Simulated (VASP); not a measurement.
**A series of single points on MgO**

System: MgO (2 atoms in the cell).
Method: Kohn-Sham DFT of a periodic cell, r2SCAN, VASP PAW PBE potentials, recommended, no spin polarisation (VASP 6.6.1).

The 7 runs differ only in the geometry, by an even scaling of the cell at fixed fractional positions. The structure derives from a Materials Project entry.

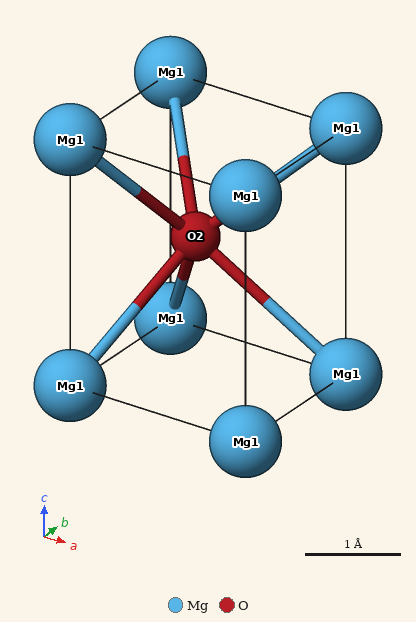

Figure 1. The structure of run 4 (ball-and-stick view of the cell of the calculation, seen slightly off an axis; atoms are numbered from 1 in the order of the input).

**INCAR of run 4**
```
SYSTEM = MgO
PREC = Accurate
ENCUT = 520
EDIFF = 1E-6
ISMEAR = -1
SIGMA = 0.05
LREAL = .False.
LASPH = .True.
NELM = 100
ALGO = Normal
ISIF = 2
LWAVE = .False.
LCHARG = .True.
METAGGA = R2SCAN
LMIXTAU = .True.
LELF = .True.
LVHAR = .True.
```

**KPOINTS of run 4**
```
regular mesh
0
Gamma
  10 10 10
  0 0 0
```

**POSCAR of run 4**
```
MgO
1.0
    2.9380209034      0.0000000000      0.0000000000
   -1.4690104517      2.5444007392      0.0000000000
    0.0000000000      0.0000000000      2.6796800000
Mg O
1 1
Direct
    0.0000000000      0.0000000000      0.0000000000
    0.3333333333      0.6666666667      0.5000000000
```

Command:
```bash
cat potpaw_PBE.64/Mg/POTCAR potpaw_PBE.64/O/POTCAR > POTCAR
mpirun -np 1 vasp_std > vasp.out
```

Run 5 has the same physical settings and fractional positions; its lattice vectors (Å) are:
```
   2.957479    0.000000    0.000000
  -1.478739    2.561252    0.000000
   0.000000    0.000000    2.697427
```

**Results, with one run withheld**

| run | volume per atom (Å³) | free energy per atom, from the lowest run given (meV) | pressure (GPa) | gap on the mesh (eV) |
| --- | --- | --- | --- | --- |
| 1 | 9.415 | 1.95 | 3.09 | 4.26 |
| 2 | 9.615 | 0.00 | −0.36 | 4.09 |
| 3 | 9.816 | 2.14 | −3.46 | 3.92 |
| 4 | 10.016 | 7.99 | −6.25 | 3.77 |
| 5 | 10.216 | ? | ? | ? |
| 6 | 10.417 | 29.27 | −11.01 | 3.47 |
| 7 | 10.617 | 44.09 | −13.03 | 3.33 |

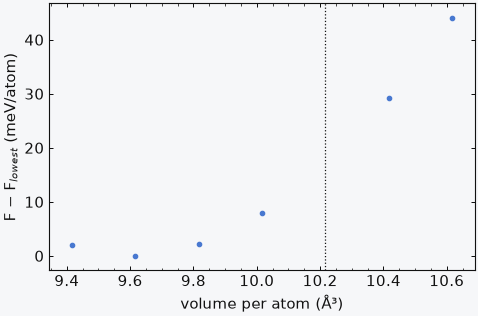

Figure 2. Free energy per atom of the runs given; the dotted line marks run 5.

What should run 5 give?

A cubic polynomial in V^(−2/3) (the Birch–Murnaghan form), fitted to the 6 runs given, misses them by at most 0.02 meV per atom. With x = V^(−2/3) − 0.21591 Å⁻², it reads F = 6.2488 − 2328.2 x + 2.166e+05 x² + 26824 x³ (meV per atom). At run 5 it gives 17.10 meV per atom, and the run itself gives 17.14. The slope of the fit gives a pressure −dF/dV of −8.55 GPa there, and the run prints −8.75 GPa. The two needn't agree exactly: the fit is approximate, and the printed stress carries an error of its own. The fit has its minimum at 9.607 Å³ per atom, where V d²F/dV² gives 158 GPa. Cell shape and fractional positions are held, so this is the stiffness under even scaling; the relaxed bulk modulus wasn't computed. The gap on the mesh goes, without turning, from 4.26 eV in run 1 to 3.33 eV in run 7; run 5 has 3.61 eV. These are gaps of this functional on this mesh, which can miss the band edges; they aren't the measured gap.

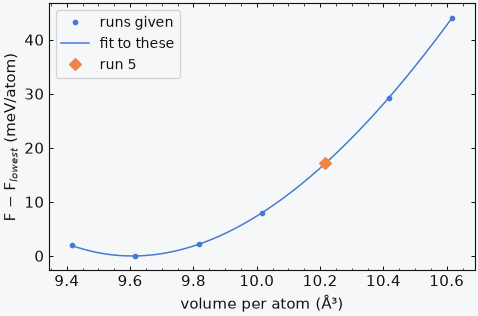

Figure 3. The fit and the withheld run.

**OSZICAR and lines of OUTCAR (run 5)**
```
N       E                     dE             d eps       ncg     rms          rms(c)
DAV:   1     0.894474618740E+01    0.89447E+01   -0.48246E+03  1536   0.897E+02
DAV:   2    -0.189682333015E+02   -0.27913E+02   -0.27225E+02  1600   0.146E+02
DAV:   3    -0.193770632600E+02   -0.40883E+00   -0.40883E+00  2000   0.208E+01
DAV:   4    -0.193775836336E+02   -0.52037E-03   -0.52037E-03  1864   0.671E-01
DAV:   5    -0.193775837422E+02   -0.10863E-06   -0.10863E-06  1992   0.953E-03    0.694E+00
DAV:   6    -0.152993729441E+02    0.40782E+01   -0.62820E+00  1440   0.166E+01    0.200E+00
DAV:   7    -0.154131060170E+02   -0.11373E+00   -0.81519E-01  1800   0.800E+00    0.177E+00
DAV:   8    -0.159376137617E+02   -0.52451E+00   -0.93395E-01  1504   0.985E+00    0.126E+00
DAV:   9    -0.153076149021E+02    0.63000E+00   -0.31310E-01  1408   0.573E+00    0.393E-01
DAV:  10    -0.153754920569E+02   -0.67877E-01   -0.29654E-02  1496   0.168E+00    0.227E-01
DAV:  11    -0.153746361254E+02    0.85593E-03   -0.18816E-04  1856   0.182E-01    0.216E-01
DAV:  12    -0.153763130140E+02   -0.16769E-02   -0.69682E-03  1552   0.722E-01    0.555E-02
DAV:  13    -0.153791041558E+02   -0.27911E-02   -0.15616E-03  1344   0.464E-01    0.291E-02
DAV:  14    -0.153792325296E+02   -0.12837E-03   -0.40713E-05  1736   0.786E-02    0.233E-02
DAV:  15    -0.153792321410E+02    0.38868E-06   -0.49619E-05  1528   0.580E-02    0.129E-02
DAV:  16    -0.153792547485E+02   -0.22608E-04   -0.75546E-06  1416   0.341E-02    0.572E-03
DAV:  17    -0.153792491897E+02    0.55588E-05   -0.50100E-07  1624   0.954E-03    0.547E-03
DAV:  18    -0.153792623921E+02   -0.13202E-04   -0.59395E-07  1480   0.794E-03    0.210E-03
DAV:  19    -0.153792578238E+02    0.45683E-05   -0.30974E-07  1536   0.560E-03    0.144E-04
DAV:  20    -0.153792606796E+02   -0.28558E-05   -0.97318E-09   744   0.149E-03    0.189E-04
DAV:  21    -0.153792595450E+02    0.11346E-05   -0.19812E-08   760   0.167E-03    0.611E-05
DAV:  22    -0.153792602463E+02   -0.70131E-06   -0.13539E-09   720   0.444E-04    0.635E-05
DAV:  23    -0.153792602030E+02    0.43322E-07   -0.12976E-10   728   0.152E-04
   1 F= -.15379260E+02 E0= -.15379260E+02  d E =-.103656E-10
[... from OUTCAR:]
  free energy    TOTEN  =       -15.37926020 eV
  energy without entropy =      -15.37926020  energy(sigma->0) =      -15.37926020
 E-fermi :   3.9241     XC(G=0): -11.1182     alpha+bet :-12.0332
  free  energy   TOTEN  =       -15.3792602030 eV
  energy  without entropy=      -15.3792602030  energy(sigma->0) =      -15.37926020
```

Wall time of the runs with 2 atoms in the input: r2SCAN single point, 36 s; r2SCAN equation of state (6 runs), 32 to 42 s each. They ran on one MPI rank of Intel Xeon Platinum 8488C (Sapphire Rapids). The times give a sense of scale, and aren't a controlled comparison. The hosts were shared, so the times are rough.
